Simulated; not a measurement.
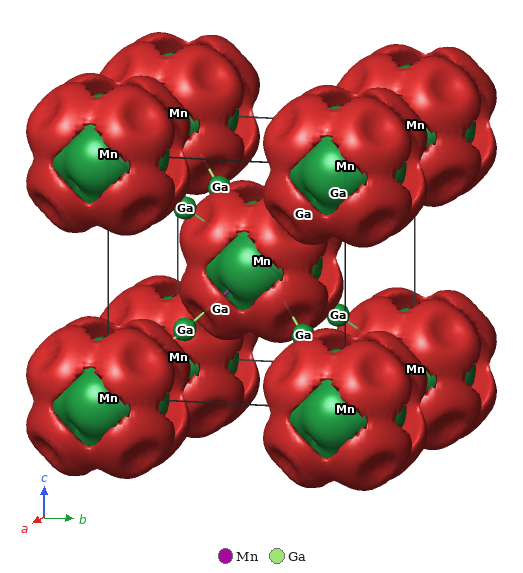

MnGa$_{4}$. Isosurfaces of the spin density at +0.003 (green) and −0.003 e/Å³ (red), seen slightly off an axis. Sticks mark near contacts.

Space group Im-3m; a structure from a database of computed crystals, not necessarily the ambient phase; spin-polarised.

Method: DFT PBEsol, scalar-relativistic, plane waves, PAW.

Core electrons are frozen (PAW), and the valence fields are smoothed inside the atomic spheres.

Question: Describe the spin distribution.

Answer: The spin density sits on Mn: +0.6 μB (×2) in one cell of 10 atoms: parallel moments, as they must be, since the calculation's own cell holds one magnetic site. The cell of the calculation (5 atoms) carries 0.5 μB of net spin moment.

The PBEsol cell relaxation behind this (5 atoms in its input) needed 1.9 min of wall time on one thread of Intel Xeon Platinum 8488C (Sapphire Rapids), with a peak memory of 0.7 GiB. The host was shared, and the program was a development build.
